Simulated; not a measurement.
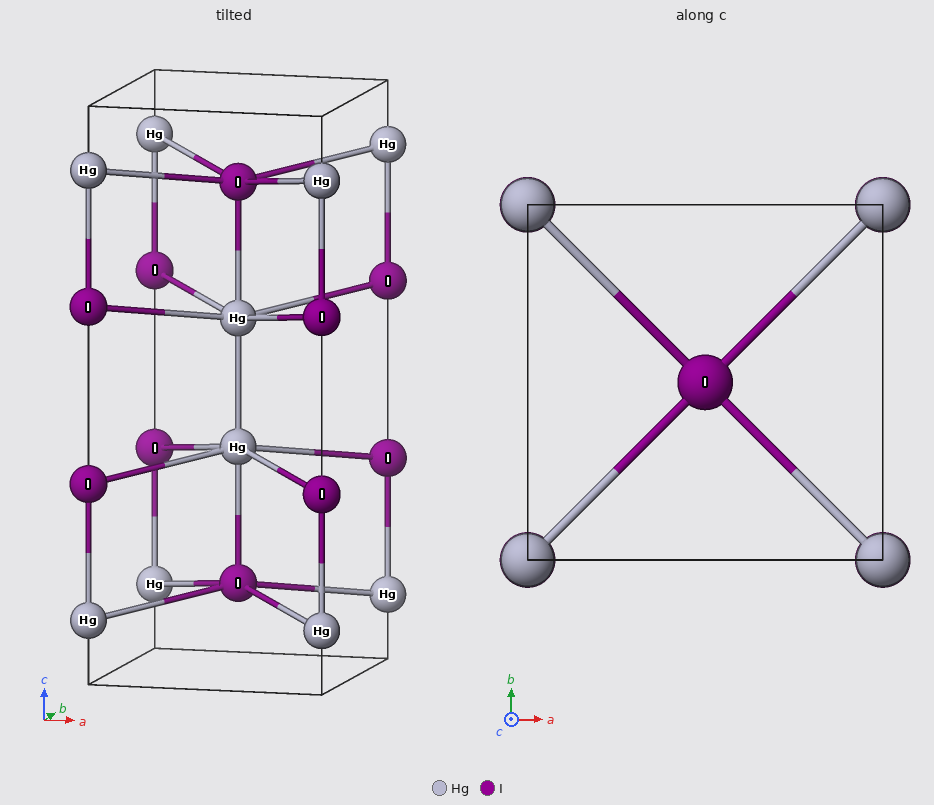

Shown here is a ball-and-stick view of the crystal, taken slightly off an axis and along the c axis. Atoms at the boundary of the conventional unit cell (the box) are drawn once for each face, edge or corner they touch.

HgI, space group I4/mmm (No. 139), a = 4.869 Å, b = 4.869 Å, c = 11.764 Å, α = 90.00°, β = 90.00°, γ = 90.00°. The structure was taken from a structure based on an entry of the Crystallography Open Database. The cell was then strained or its atoms displaced on purpose. It went into a calculation with the program.

This one geometry was computed with an electronic-structure code (DFT, plane waves, PAW) at three levels of theory: PBE, r2SCAN and HSE06.

Question: How does the band gap change with the level of theory?

Answer: PBE: a gap of 1.34 eV, indirect; r2SCAN: a gap of 1.66 eV, indirect; HSE06: a gap of 2.12 eV, indirect.

Question: Collect the results in a table.

Answer:
| level | cutoff (eV) | k-mesh of the run's cell | gap (eV) | pressure (GPa) |
| --- | --- | --- | --- | --- |
| PBE | 420 | 8×8×8 | 1.34 | 2.1 |
| r2SCAN | 500 | 8×8×8 | 1.66 | 1.1 |
| HSE06 | 420 | 6×6×6 | 2.12 | 1.2 |

Gaps are taken on the k-mesh, the band path or extra points of each run.

Wall-clock times with 4 atoms in the input: PBE single point, 6.2 s; r2SCAN single point, 14 s; HSE06 single point, 6.5 min. They ran on 4 threads of Arm Neoverse V1. The times give a sense of scale, and aren't a controlled comparison. The hosts were shared with other jobs. The program was a development build.
